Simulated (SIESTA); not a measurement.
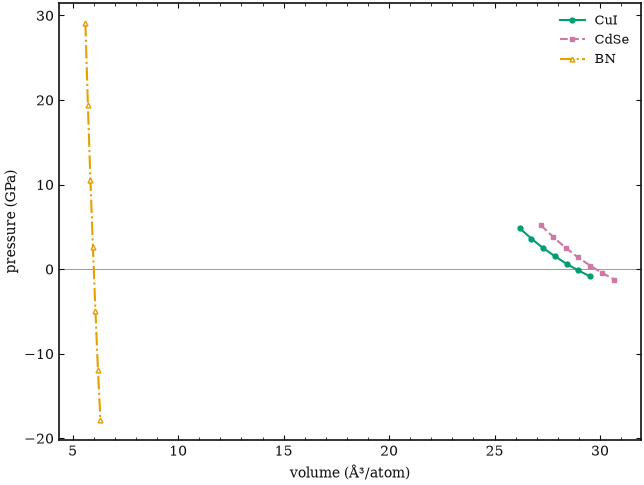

Figure. Pressure against volume, with one curve for each compound, for BN, CdSe and CuI (all in space group F-43m (No. 216)).

Settings that differ: CuI: k mesh 8×8×8; CdSe: k mesh 8×8×8; BN: k mesh 13×13×13.

The fitted equilibrium volumes, smallest first, are BN 5.999, CuI 28.845, CdSe 29.783 Å³/atom. The fitted bulk moduli, smallest first, are CuI 39.8, CdSe 43.9, BN 380.4 GPa. For CuI, the pressure falls from 4.84 GPa at volume 26.19 Å³/atom to −0.86 GPa at 29.53 Å³/atom, and changes sign near 28.86 Å³/atom. For CdSe, the pressure falls from 5.17 GPa at volume 27.21 Å³/atom to −1.24 GPa at 30.68 Å³/atom, and changes sign near 29.80 Å³/atom. For BN, the pressure falls from 29.10 GPa at volume 5.6017 Å³/atom to −17.88 GPa at 6.3168 Å³/atom, and changes sign near 6.00 Å³/atom.

Computed with SIESTA 5.4.2: DFT in numerical atomic orbitals with pseudopotentials, no spin polarisation; energies at scaled volumes of the given cell, shape and fractions fixed, counted from the fit's minimum, third-order Birch-Murnaghan fit. Level: PBE.

- occupations: Fermi–Dirac
- smearing width: 0.05 eV
- potentials: PseudoDojo 0.4 standard, converted to PSML, two zetas on semicore shells

Note: mulliken charges mean little with such far-reaching orbitals; short basis over semicore shells (CuI).

Run times: 3 timed runs behind this (PBE equation of state; inputs of 2 atoms) took 9.3 to 30 min of wall time each, on one thread of Intel Xeon at 2.5 GHz (Skylake/Cascade Lake). The hosts were shared with other jobs, which can slow a run.
